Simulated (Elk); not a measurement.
The coordinates of a crystal:

```yaml
crystal:
  lattice:
    - [3.72638, 0.00000, 0.00000]
    - [0.00000, 3.72638, 0.00000]
    - [0.00000, 0.00000, 3.72638]
  atoms:
    - { symbol: Nd, position: [0.00000, 0.00000, 0.00000] }
    - { symbol: Al, position: [0.50000, 0.50000, 0.50000] }
```

Q: What does this file describe?

A: The formula is NdAl. The symmetry is that of Pm-3m (No. 221), on a primitive cubic lattice. It belongs to the family called caesium chloride (CsCl, B2) type. Counting shared atoms by their share gives 1 Nd, 1 Al, or 2 atoms. Around each Nd lie eight Al in a cubic arrangement at 3.23 Å. Al bonds to eight Nd in a cubic arrangement at 3.23 Å. The bonds build a three-dimensional framework.

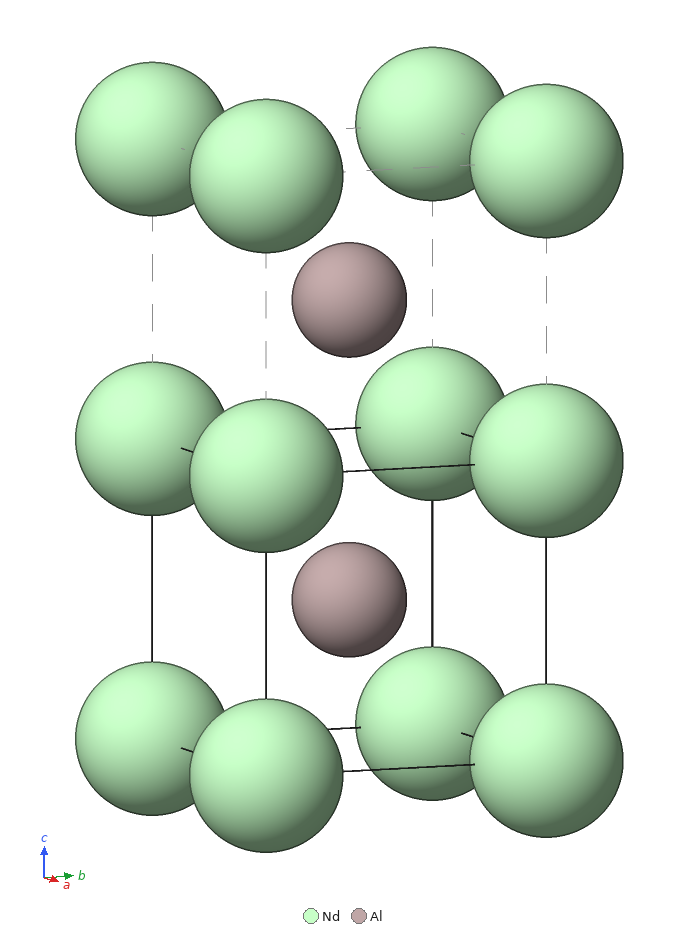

Shown here is a spheres-only view of the crystal, taken slightly off an axis. The structure is repeated 1×1×2 times; solid lines mark one conventional unit cell. Colours: neodymium light green, aluminium light grey.

The cell started as a structure listed in the Materials Project. Earlier steps of the study may have refined or changed the cell and positions. An electronic-structure calculation with Elk was run on it.

The Elk run behind this (2 atoms in its input) took 5 min of wall time on one thread of Arm Neoverse V1. Command: `OMP_NUM_THREADS=1 elk`. The host was shared with other jobs.
